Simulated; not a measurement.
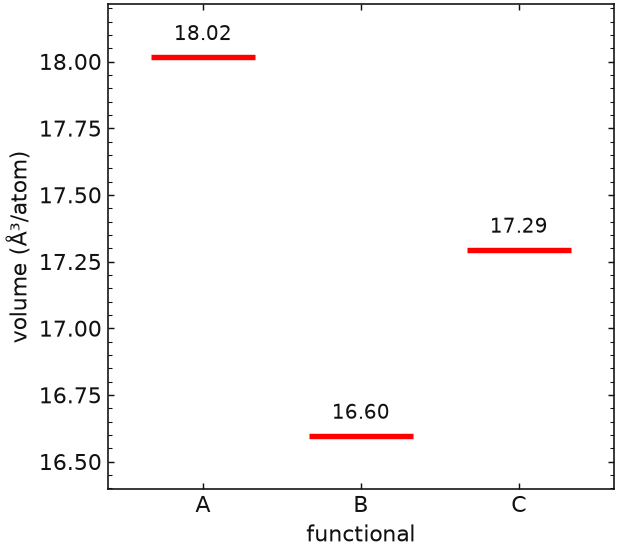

The picture above shows the volume by functional for Au, space group Cmcm (No. 63). The labels are replaced by letters. In alphabetical order the cases are: LDA; PBE; PBE+D3(BJ).

The given structure:
```xyz
2
Lattice="1.4113 -2.5559 0.0000 1.4113 2.5559 0.0000 0.0000 0.0000 4.8932" Properties=species:S:1:pos:R:3 pbc="T T T"
Au    1.4113   -0.8451    1.2233
Au    1.4113    0.8451    3.6699
```

Calculation: volume and cell lengths of one structure relaxed by several density functionals; plane waves with PAW datasets, Γ-centred k mesh. All runs: no spin polarisation.

- occupations: Gaussian
- smearing width: 0.1 eV

The space group named is that of the starting cell.

> Which letter stands for which functional?

A: PBE (18.0 Å³/atom); B: LDA (16.6 Å³/atom); C: PBE+D3(BJ) (17.3 Å³/atom).

Timing: 3 of the runs behind this (inputs of 2 atoms) took 92 s to 2.1 min of wall time each, on one thread of Intel Xeon Platinum 8259CL (Skylake/Cascade Lake) or Intel Xeon at 2.7 GHz. The hosts were shared, and the program was a development build.
